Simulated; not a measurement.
Start from this file.

```
Ti S Cu
1.0
     6.70655    0.00000    0.00000
    -3.35328    5.80804    0.00000
     0.00000    0.00000    5.70278
Ti S Cu
4 8 1
Direct
  0.00000 0.00000 0.00000
  0.00000 0.50000 0.00000
  0.50000 0.00000 0.00000
  0.50000 0.50000 0.00000
  0.16852 0.33703 0.25518
  0.16852 0.83148 0.25518
  0.66667 0.33333 0.25106
  0.66297 0.83148 0.25518
  0.33703 0.16852 0.74482
  0.33333 0.66667 0.74894
  0.83148 0.16852 0.74482
  0.83148 0.66297 0.74482
  0.00000 0.00000 0.50000
```

> What does this file describe?

Formula: Ti₄CuS₈. Its lattice is primitive hexagonal, its space group P-3m1 (No. 164). The cell holds 13 atoms (4 Ti, 1 Cu, 8 S), Z = 1. Each Ti has six S in an octahedral arrangement at 2.41 to 2.44 Å. Cu bonds to six S in an octahedral arrangement at 2.40 Å. S takes two kinds of site: 6i with three Ti and one Cu (2.41 to 2.44 Å to Ti, 2.40 Å to Cu); 2d with three Ti in a trigonal pyramidal arrangement at 2.41 Å. Some metal-metal contacts may not be counted. The bonds build a three-dimensional framework.

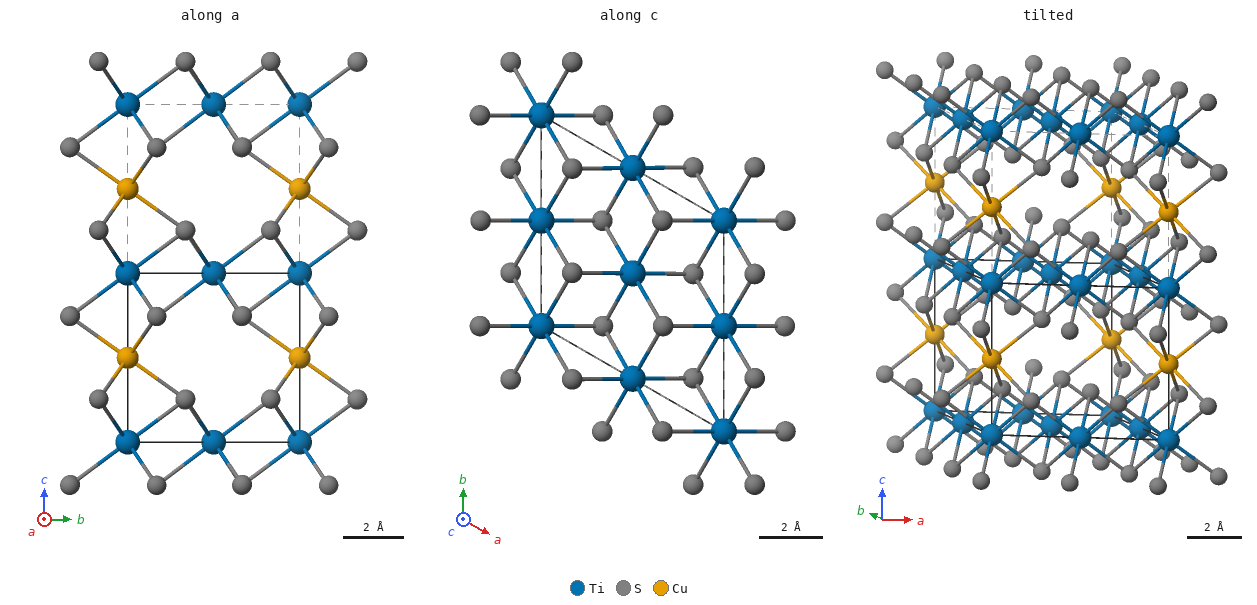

Ball-and-stick drawing of the structure, looking along the a axis, along the c axis and slightly off an axis. The conventional unit cell (solid box) is repeated to 1×1×2 cells. A few atoms beyond the faces are included.

It goes back to a structure based on an entry of the Crystallography Open Database. The geometry comes from a coarse first relaxation with DFT PBE+D3(BJ), scalar-relativistic, plane waves, PAW.

Time and hardware: the PBE+D3(BJ) cell relaxation behind this (13 atoms in its input) took 12 s of wall time on 2 threads of Intel Xeon 6975P-C (Granite Rapids), with a peak memory of 0.7 GiB. The command was `dft run input.yaml --threads 2 --pin off --max-ram 5120MiB --backend cpu --events-out ev --progress --plain --runs-dir out`. The host was shared, and the program was a development build.
